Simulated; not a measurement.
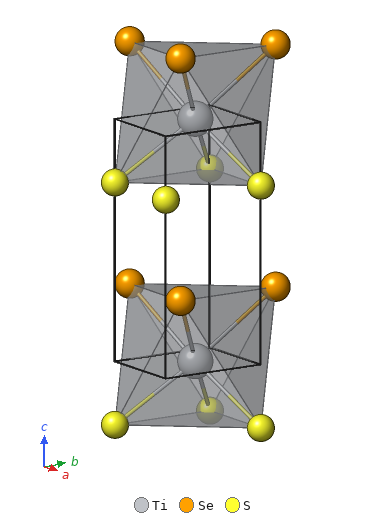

An orthographic polyhedral view of the structure, slightly off an axis. Atoms at the boundary of the conventional unit cell (the box) are drawn once for each face, edge or corner they touch. A few atoms beyond the faces are included.

The composition is TiSeS.

**Describe the environment of the Ti atoms.**

Each Ti has three Se and three S in a distorted octahedral arrangement. Some metal-metal contacts may not be counted.

**How do the bonded atoms link up through the crystal?**

The contacts within bonding distance build TiSeS layers parallel to (001).

Starting structure: a structure listed in the Materials Project. It was relaxed at fixed volume with DFT PBE+D3(BJ), scalar-relativistic, plane waves, PAW.

The PBE+D3(BJ) fixed-volume relaxation behind this (3 atoms in its input) took 1.7 min on one thread of Arm Neoverse V1, with a peak memory of 0.48 GiB. The host was shared, so the time is rough. The program was a development build.
